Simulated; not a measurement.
Single-point calculation of Cu15O8 (charge −1) (part 1 of 2)

The run: single-point calculation of Cu15O8 (defect cell, 23 atoms in the cell, total charge −1). Method and program: DFT, RPBE, plane waves, PAW, spin-polarised.

The structure derives from a Materials Project entry. Figures and captions count atoms from 1; the log counts them from 0 in places.

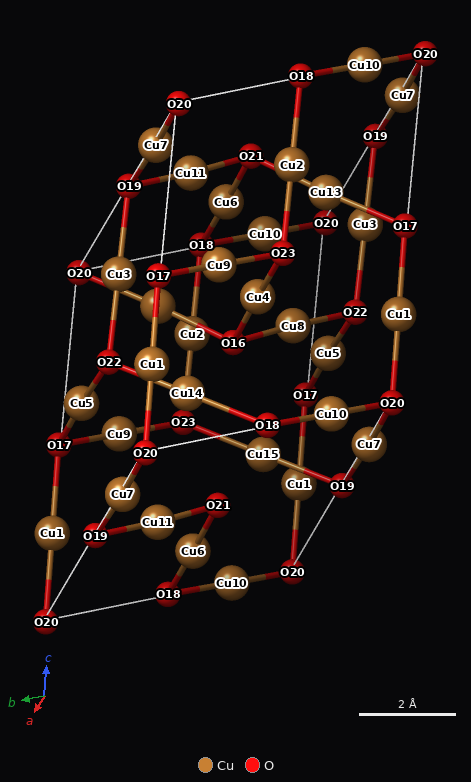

Fig. 1: The structure (ball-and-stick view of the cell of the calculation, seen at an oblique angle; atoms are numbered from 1 in the order of the input).

The input:
```yaml
crystal:
  lattice:
    - [-4.2982238188, 4.2982238188, 4.2982238188]
    - [4.2982238188, -4.2982238188, 4.2982238188]
    - [4.2982238188, 4.2982238188, -4.2982238188]
  atoms:
    - { symbol: Cu, position: [-0.0007568436, -0.0009466289, 0.2492696617] }
    - { symbol: Cu, position: [-0.0003982579, 0.4994827727, 0.7496412666] }
    - { symbol: Cu, position: [0.4996804886, -0.000848412, 0.749602019] }
    - { symbol: Cu, position: [0.2578465839, 0.4993588399, 0.4967041031] }
    - { symbol: Cu, position: [0.7563094153, 0.0133108312, 0.506249094] }
    - { symbol: Cu, position: [0.7414200819, 0.4996352721, 0.0024183918] }
    - { symbol: Cu, position: [0.2427722765, -0.0148276528, -0.0072083924] }
    - { symbol: Cu, position: [0.4996849616, 0.2581523484, 0.4964807596] }
    - { symbol: Cu, position: [0.0135786064, 0.756404187, 0.5066235109] }
    - { symbol: Cu, position: [-0.0145445849, 0.2422855838, -0.0075015898] }
    - { symbol: Cu, position: [0.4996613078, 0.7404599074, 0.0024858145] }
    - { symbol: Cu, position: [0.7411942058, 0.7408576818, 0.7383496538] }
    - { symbol: Cu, position: [0.2577247102, 0.2576818973, 0.7606452566] }
    - { symbol: Cu, position: [0.2429405999, 0.7567278762, 0.2495603839] }
    - { symbol: Cu, position: [0.7564147301, 0.2420687773, 0.2496447915] }
    - { symbol: O, position: [0.4993739317, 0.499580065, 0.4824665209], spin: 1.0 }
    - { symbol: O, position: [0.0053256753, 0.0052222068, 0.506303138] }
    - { symbol: O, position: [-0.0060877894, 0.4995266665, 0.0007146561] }
    - { symbol: O, position: [0.4996272746, -0.0070700526, 0.0004421971] }
    - { symbol: O, position: [-0.0062501012, -0.0065971964, -0.007398567] }
    - { symbol: O, position: [0.4994925284, 0.4989000573, 0.0161909417], spin: 1.0 }
    - { symbol: O, position: [0.499654309, 0.0058310327, 0.498893115] }
    - { symbol: O, position: [0.0053681422, 0.4993058275, 0.4985511929] }
  host:
    lattice:
      - [4.2982238188, 0.0, 0.0]
      - [0.0, 4.2982238188, 0.0]
      - [0.0, 0.0, 4.2982238188]
    atoms:
      - { symbol: Cu, position: [0.25, 0.25, 0.75] }
      - { symbol: Cu, position: [0.75, 0.25, 0.25] }
      - { symbol: Cu, position: [0.25, 0.75, 0.25] }
      - { symbol: Cu, position: [0.75, 0.75, 0.75] }
      - { symbol: O, position: [0.5, 0.5, 0.5] }
      - { symbol: O, position: [0.0, 0.0, 0.0] }
total_charge: -1
basis:
  ecutwfc: 420
  xc_grid: 2
kpoints:
  mp_grid: { grid: [3, 3, 3], shift: [0.5, 0.5, 0.5] }
hamiltonian:
  xc: rpbe
scf:
  occupations: { method: gaussian, width: 0.02 }
output:
  forces: true
  eigenvalues: true
magnetization:
  spin_polarized: true
```

Command:
```bash
dft run input.yaml --threads 4 --pin off --max-ram 8192MiB --backend cpu --events-out ev --progress --plain --runs-dir out
```

Output:
```
Engine: dft, x86_64-unknown-linux-gnu
Pseudopotentials: kind: paw
Pseudopotential: Cu, paw, valence charge 19, recommended cutoff 420 eV (normal), Cu.paw
Pseudopotential: O, paw, valence charge 6, recommended cutoff 420 eV (normal), O.paw
Functional definition: RPBE
  parameter kappa = 0.804
  parameter beta = 0.06672455060314922
  exchange = rpbe_x(kappa = kappa, mu = beta*pi^2/3)
  correlation = pbe_c(beta = beta)
Crystal: 23 atoms, lattice volume = 317.634 Å³
Basis set: ecut = 420 eV, 6339 PW (Γ), exchange–correlation on 100×100×100 points (8 copies of the dense FFT grid, shifted against one another)
Bands: 202, of which v1, the nominal top of the filled ones, is band 167 counted from 1 (166 counted from 0)
Symmetry: 1 space group operations
Space group: P1 (ITA 1), of the structure as read, at distance tolerance 6.8e-5 Å
Magnetic group: BNS 1.1 (UNI 1), of the structure as read, at distance tolerance 6.8e-5 Å
k-points: 14 of 27 (time reversal used)
Non-local potential: Cu, projectors of the file, l = 0: 3, l = 1: 2, l = 2: 3, l = 3: 1
Non-local potential: O, projectors of the file, l = 0: 2, l = 1: 2, l = 2: 1
PAW form: soft (Blöchl's): semilocal exchange-correlation on the pseudo side does not see the compensation charge
PAW frozen core: Cu, regenerated for the run's functional, and the local potential with it (the file was generated under x = pbe(κ = 0.804, μ = 0.2195149727645171), c = pbe(β = 0.06672455060314922))
PAW frozen core: O, regenerated for the run's functional, and the local potential with it (the file was generated under x = pbe(κ = 0.804, μ = 0.2195149727645171), c = pbe(β = 0.06672455060314922))
PAW one-centre angular grid: Cu, 590 points (default); XC on 64 Gauss nodes
PAW one-centre angular grid: O, 110 points (default); XC on 64 Gauss nodes
Initial density: superposition of atomic densities (chi_scale 0.1, normalization cell, long waves kept (reshape's long-wave potential 0.17 eV rms))
Starting moments: Σ|m| = 2 μB on 2 of 23 sites
Initial wavefunctions: pseudopotential atomic-orbital guess
Functional: x = rpbe, c = pbe(β = 0.06672455060314922)
SCF iter   1: F=—  HF=-103990.391748 eV  |F-HF|=—  |Δ(HF+E_count)|=         —  Δρ=5.34e-2 (↑5.34e-2 ↓4.51e-2)  dr2=1.41e1  dr2_m=1.03e0  M=0.000 μB ∫|m|=0.751 μB  β_m=0.30  ethr=3.10e-3  ⟨swp⟩=5.9  Hψ=20200  notcnv=0
preconditioner: auto → Resta (q_TF=auto, 2.751 Å⁻¹)  ε∞=11.2  [insulator: Δε(μ)=0.738 eV  Ē_g=9.552 eV  σ=0.020 eV  W_gap=1.00  n_scr=134 (ndim 8)  ℏωp=30.5 eV  f_vac=0.051  D(μ)=0.00/eV (n_scr^D=0)  ε∞_Penn≈11.2]
spin=Collinear: Resta preconditioning applied to the charge; magnetization (m = ρ↑ − ρ↓) channel mixes plain (no charge-response kernel on spin).
SCF iter   2: F=—  HF=-103989.142978 eV  |F-HF|=—  |Δ(HF+E_count)|=    1.25e0  Δρ=2.70e-2 (↑2.70e-2 ↓2.17e-2)  dr2=2.63e0  dr2_m=6.12e-1  M=0.000 μB ∫|m|=0.583 μB  β_m=0.30  ethr=3.10e-3  ⟨swp⟩=2.1  Hψ=8176  notcnv=0  defer=755
SCF iter   3: F=—  HF=-103989.095905 eV  |F-HF|=—  |Δ(HF+E_count)|=   4.71e-2  Δρ=1.70e-2 (↑1.68e-2 ↓1.70e-2)  dr2=1.15e0  dr2_m=3.68e-1  M=0.000 μB ∫|m|=0.446 μB  β_m=0.30  ethr=7.89e-4  ⟨swp⟩=2.2  Hψ=7924  notcnv=0  defer=755
SCF iter   4: F=—  HF=-103989.116333 eV  |F-HF|=—  |Δ(HF+E_count)|=   2.04e-2  Δρ=1.15e-2 (↑1.01e-2 ↓1.15e-2)  dr2=3.84e-1  dr2_m=2.18e-1  M=0.000 μB ∫|m|=0.355 μB  β_m=0.30  ethr=3.44e-4  ⟨swp⟩=2.1  Hψ=6723  notcnv=0  defer=787
SCF iter   5: F=—  HF=-103989.076579 eV  |F-HF|=—  |Δ(HF+E_count)|=   3.98e-2  Δρ=7.51e-3 (↑7.51e-3 ↓7.02e-3)  dr2=4.87e-2  dr2_m=1.30e-1  M=0.000 μB ∫|m|=0.287 μB  β_m=0.30  ethr=1.15e-4  ⟨swp⟩=2.4  Hψ=8070  notcnv=0  defer=787
SCF iter   6: F=—  HF=-103989.114649 eV  |F-HF|=—  |Δ(HF+E_count)|=   3.81e-2  Δρ=5.97e-3 (↑5.97e-3 ↓5.54e-3)  dr2=3.68e-2  dr2_m=7.82e-2  M=0.000 μB ∫|m|=0.233 μB  β_m=0.30  ethr=1.46e-5  ⟨swp⟩=2.0  Hψ=7223  notcnv=0  defer=792
SCF iter   7: F=—  HF=-103989.152818 eV  |F-HF|=—  |Δ(HF+E_count)|=   3.82e-2  Δρ=4.45e-3 (↑4.45e-3 ↓4.25e-3)  dr2=1.98e-2  dr2_m=4.76e-2  M=0.000 μB ∫|m|=0.191 μB  β_m=0.30  ethr=1.10e-5  ⟨swp⟩=2.0  Hψ=7597  notcnv=0  defer=792
Mixer restart at iter 7: flushing history
spin-set hold released at iteration 7 (site moments contracting): the magnetisation degrees of freedom join the quasi-Newton model from the next iteration; the mixer history was flushed
SCF iter   8: F=—  HF=-103989.161800 eV  |F-HF|=—  |Δ(HF+E_count)|=   8.98e-3  Δρ=3.31e-3 (↑3.31e-3 ↓3.28e-3)  dr2=7.62e-3  dr2_m=2.91e-2  M=0.000 μB ∫|m|=0.156 μB  β_m=0.65  ethr=5.93e-6  ⟨swp⟩=2.0  Hψ=7287  notcnv=0  defer=792
SCF iter   9: F=—  HF=-103989.179725 eV  |F-HF|=—  |Δ(HF+E_count)|=   1.79e-2  Δρ=1.68e-3 (↑1.68e-3 ↓1.49e-3)  dr2=1.70e-2  dr2_m=1.06e-3  M=0.000 μB ∫|m|=0.045 μB  β_m=0.51  ethr=2.28e-6  ⟨swp⟩=2.2  Hψ=9965  notcnv=0  defer=792
SCF iter  10: F=—  HF=-103989.175629 eV  |F-HF|=—  |Δ(HF+E_count)|=   4.10e-3  Δρ=4.64e-4 (↑4.36e-4 ↓4.64e-4)  dr2=1.21e-3  dr2_m=1.73e-4  M=0.000 μB ∫|m|=0.026 μB  β_m=0.75  ethr=2.28e-6  ⟨swp⟩=2.0  Hψ=10261  notcnv=0  defer=792
SCF iter  11: F=—  HF=-103989.176259 eV  |F-HF|=—  |Δ(HF+E_count)|=   6.30e-4  Δρ=2.91e-4 (↑2.91e-4 ↓2.73e-4)  dr2=7.06e-4  dr2_m=2.44e-5  M=0.000 μB ∫|m|=0.010 μB  β_m=0.77  ethr=3.63e-7  ⟨swp⟩=2.0  Hψ=7692  notcnv=0  defer=792
SCF iter  12: F=—  HF=-103989.176406 eV  |F-HF|=—  |Δ(HF+E_count)|=   1.47e-4  Δρ=3.64e-4 (↑3.35e-4 ↓3.64e-4)  dr2=1.03e-3  dr2_m=1.41e-6  M=0.000 μB ∫|m|=0.002 μB  β_m=0.54  ethr=2.11e-7  ⟨swp⟩=2.0  Hψ=9321  notcnv=0  defer=792
SCF iter  13: F=—  HF=-103989.176247 eV  |F-HF|=—  |Δ(HF+E_count)|=   1.58e-4  Δρ=8.48e-5 (↑6.40e-5 ↓8.48e-5)  dr2=8.28e-5  dr2_m=5.32e-7  M=0.000 μB ∫|m|=0.001 μB  β_m=0.70  ethr=2.11e-7  ⟨swp⟩=2.0  Hψ=7013  notcnv=0  defer=792
SCF iter  14: F=—  HF=-103989.176284 eV  |F-HF|=—  |Δ(HF+E_count)|=   3.70e-5  Δρ=5.89e-5 (↑5.20e-5 ↓5.89e-5)  dr2=4.40e-5  dr2_m=3.44e-7  M=0.000 μB ∫|m|=0.001 μB  β_m=0.85  ethr=2.48e-8  ⟨swp⟩=2.0  Hψ=7584  notcnv=0  defer=792
SCF iter  15: F=—  HF=-103989.176317 eV  |F-HF|=—  |Δ(HF+E_count)|=   3.23e-5  Δρ=1.20e-4 (↑1.20e-4 ↓1.20e-4)  dr2=1.25e-4  dr2_m=1.12e-7  M=0.000 μB ∫|m|=0.000 μB  β_m=0.58  ethr=1.32e-8  ⟨swp⟩=2.0  Hψ=9540  notcnv=0  defer=792  recentre
SCF iter  16: F=—  HF=-103989.176299 eV  |F-HF|=—  |Δ(HF+E_count)|=   1.76e-5  Δρ=1.37e-5 (↑1.22e-5 ↓1.37e-5)  dr2=2.24e-6  dr2_m=9.94e-8  M=0.000 μB ∫|m|=0.001 μB  β_m=0.75  ethr=1.32e-8  ⟨swp⟩=2.0  Hψ=9593  notcnv=0  defer=792
SCF iter  17: F=—  HF=-103989.176302 eV  |F-HF|=—  |Δ(HF+E_count)|=   2.88e-6  Δρ=8.06e-6 (↑8.06e-6 ↓7.70e-6)  dr2=5.10e-7  dr2_m=4.83e-8  M=0.000 μB ∫|m|=0.001 μB  β_m=0.79  ethr=6.71e-10  ⟨swp⟩=2.0  Hψ=7692  notcnv=0  defer=792
SCF iter  18: F=—  HF=-103989.176302 eV  |F-HF|=—  |Δ(HF+E_count)|=   2.33e-7  Δρ=7.79e-6 (↑6.54e-6 ↓7.79e-6)  dr2=5.68e-7  dr2_m=1.38e-8  M=0.000 μB ∫|m|=0.000 μB  β_m=0.67  ethr=1.53e-10  ⟨swp⟩=2.0  Hψ=7859  notcnv=0  defer=792
SCF iter  19: F=—  HF=-103989.176302 eV  |F-HF|=—  |Δ(HF+E_count)|=   3.09e-8  Δρ=3.99e-6 (↑3.99e-6 ↓3.54e-6)  dr2=1.16e-7  dr2_m=5.31e-9  M=0.000 μB ∫|m|=0.000 μB  β_m=0.67  ethr=1.53e-10  ⟨swp⟩=2.0  Hψ=7692  notcnv=0  defer=792
SCF iter  20: F=—  HF=-103989.176302 eV  |F-HF|=—  |Δ(HF+E_count)|=   4.22e-8  Δρ=4.22e-6 (↑4.13e-6 ↓4.22e-6)  dr2=1.44e-7  dr2_m=2.28e-9  M=0.000 μB ∫|m|=0.000 μB  β_m=0.53  ethr=2.99e-11  ⟨swp⟩=8.9  Hψ=22935  notcnv=0
SCF iter  21: F=—  HF=-103989.176302 eV  |F-HF|=—  |Δ(HF+E_count)|=   8.25e-9  Δρ=1.93e-6 (↑1.82e-6 ↓1.93e-6)  dr2=3.19e-8  dr2_m=4.39e-10  M=0.000 μB ∫|m|=0.000 μB  β_m=0.56  ethr=2.99e-11  ⟨swp⟩=2.0  Hψ=13887  notcnv=0
SCF iter  22: F=-103989.176302 eV  HF=-103989.176302 eV  |F-HF|=3.30e-9  |Δ(HF+E_count)|=   1.41e-9  Δρ=8.46e-7 (↑7.92e-7 ↓8.46e-7)  dr2=5.79e-9  dr2_m=8.21e-11  M=0.000 μB ∫|m|=0.000 μB  ethr=9.54e-12  ⟨swp⟩=3.0  Hψ=12782  notcnv=0
SCF 1 converged in 22 iterations: F = -103989.176302 eV  dr2 = 5.79e-9
  greatest PAW one-centre occupation: 1.000 electrons in one spin orbital (limit 2), on the Cu atom at site 2 (counted from 0), in its partial waves of l = 0
```

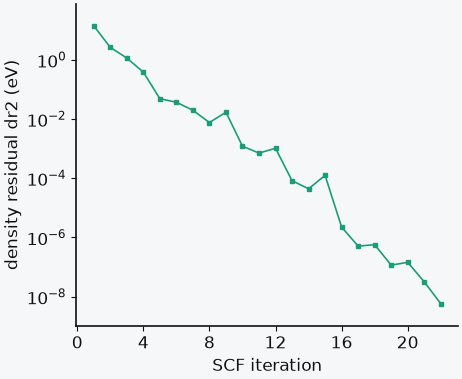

Fig. 2: Convergence of the self-consistent field: density residual dr2 against the SCF iteration. The residual falls unevenly and jumps up by a factor of two or more 2 times on the way down.

```
WARN: the starting moments were not kept: the SCF closed with an absolute magnetisation of 1.3e-5 μB, where they sum to 2 μB in size (2 sites). That is at most 0.1 of that sum. Measured as dr2_m measures the in/out step, that magnetisation stands 2.9e-11 eV from none, at or under the dr2_threshold of 1.0e-7 eV: it is no larger than a step whose dr2_m would equal this threshold. The system may hold no moment; this SCF shows only that its start led to no more than that. To try another start: raise the starting moments (crystal.atoms[].spin, magnetization.per_species, magnetization.initial_magnetization, or on a non-collinear deck that types none of these the spinor_matrix: blocks that start its atoms; where the total moment is fixed, keep their sum and leave initial_magnetization as it is; typed ones take the place of any that the run laid by itself, positive ones on a crystal's lanthanoids without a Hubbard term where scf.initial_density.shell_occupations: [] is typed) or, if the notice of its spin-set hold's release reads "site moments contracting" or "site moments show no strong build", lengthen the hold (scf.mixing.spin_hold: { on: { confirm: 4 } }). Each may lead to a state that holds a moment. A second SCF, from the converged charge density, with the starting moments and any scf.initial_density.shell_occupations laid on it anew, would have followed, and was not run: the deck does not ask for one (magnetization.retry_lost_moments is false, the default). To let it run, set magnetization.retry_lost_moments: true and run the deck again, where that key's refused combinations let it; where memory then withholds it, that run's warning says so.
SCF converged after 22 iterations
Magnetization: 0.0000 μB (167.0000 up, 167.0000 down)
Absolute magnetization: 0.0000 μB (∫|ρ↑−ρ↓|, with the PAW one-centre terms)
Spin contamination: 0.0000 ħ² per cell (⟨S²⟩ above its minimum at these occupations)
Per-site moments (μB) at R_I (Å): [(9.94757458088725e-8, 0.7769770598802667), (1.0088987121838866e-7, 0.7769905237583379), (9.633824430702489e-8, 0.7769495216338879), (-1.443681051367894e-7, 0.7572083916654289), (2.7962284947897972e-8, 0.7732882602402821), (-1.385210012027726e-7, 0.7574041294547355), (2.6329409068193847e-8, 0.7733395996057462), (-1.4279088378086067e-7, 0.7571424023223478), (2.85771144109085e-8, 0.7732293279519341), (2.667973557496753e-8, 0.7732726433687369), (-1.374726377360936e-7, 0.7567302814252218), (-1.3891433564290242e-7, 0.7575982711408223), (-1.4364840653884388e-7, 0.7570947690931011), (2.677232274462319e-8, 0.7733047933431599), (2.7399294534881233e-8, 0.7733037424028967), (2.2216037521884433e-6, 0.7571424023223478), (-9.543521582358949e-8, 0.7732408030954706), (-9.661811794243476e-8, 0.7732857029189865), (-9.646470104493269e-8, 0.7733037424028967), (-9.715945766379425e-8, 0.7732726433687369), (2.2211903030750315e-6, 0.7567302814252218), (-9.65391359646372e-8, 0.7732882602402821), (-9.496558850539902e-8, 0.7732293279519341)]
Free energy (F): -103989.176302 eV
Harris-Foulkes:  -103989.176302 eV  (|F-HF|=3.30e-9)
Internal energy: -103989.176302 eV  (E = F + TS)
E sigma→0 (E₀):  -103989.176302 eV
Fermi energy:    10.195906 eV
--- Per-component energies (eV) ---
  E_band       = -7187.528190
  E_kinetic    = 5881.716202
  E_local      = -78019.433283  (includes V_loc(G=0)·N_el)
  E_nonlocal   = 6320.074877
  E_hartree    = 34131.786603
  E_xc         = -1914.451322
  E_vxc        = -2454.550964  (∫ρ·V_xc dr)
  E_paw        = -26369.593281  (= ΣΔE_a)
  E_vpaw       = -7178.943845  (= ΣTr[D̂ρ^β])
  E_aug_tail   = 0.022533  (compensation charges beyond the density's cutoff)
  E_ewald      = -44018.497504
  E_core_change = -0.801127  (= ΣΔE_core)
  E_smearing   = -0.000000  (= −TS)
  E_closure    = 0.000000  (closes the sum)
  E_deformation_potential = -15.147331  (in the stress; not in F)
  Σ components = -103989.176302   (vs F -103989.176302, Δ=0.00e0)
--- Forces (eV/Å), atoms counted from 1 ---
  atom   1  Cu     0.00099441     0.00182757     0.00220224
  atom   2  Cu    -0.00088423     0.00021617    -0.00063662
  atom   3  Cu     0.00195567    -0.00166442     0.00081482
  atom   4  Cu     0.01962561     0.00345444    -0.01872256
  atom   5  Cu     0.00383072     0.00313316     0.00098268
  atom   6  Cu    -0.02053277    -0.00482586     0.01367479
  atom   7  Cu    -0.00207846    -0.00303119     0.00074878
  atom   8  Cu     0.00350591     0.02305196    -0.02571267
  atom   9  Cu    -0.00059444    -0.00032813     0.00042007
  atom  10  Cu    -0.00001171     0.00086542     0.00107339
  atom  11  Cu     0.00817171    -0.03410085     0.03245870
  atom  12  Cu     0.01555185     0.01178592    -0.00637622
  atom  13  Cu    -0.02454442    -0.01960976     0.00300393
  atom  14  Cu     0.00361200     0.00015605    -0.00379587
  atom  15  Cu    -0.00222081    -0.00022610     0.00294937
  atom  16  O     -0.15512200    -0.15359686     0.16718562
  atom  17  O      0.00017565    -0.00046100    -0.02023099
  atom  18  O      0.00065000     0.01697023    -0.00018001
  atom  19  O      0.01938514     0.00236702    -0.00242879
  atom  20  O     -0.00108574    -0.00037582     0.01615363
  atom  21  O      0.15344374     0.17450580    -0.16438124
  atom  22  O     -0.02382194    -0.00141673     0.00150648
  atom  23  O     -0.00000629    -0.01869876    -0.00070961
  max |Σ_I F_I| component: 1.73e-6 eV/Å
--- Band table (eV; the first three rows and the last of 28) ---
```

Run time: the run behind this (23 atoms in its input) took 2.3 min on 4 threads of Intel Xeon at 2.7 GHz, with a peak memory of 2.3 GiB. The machine was shared, and the program was a development build.
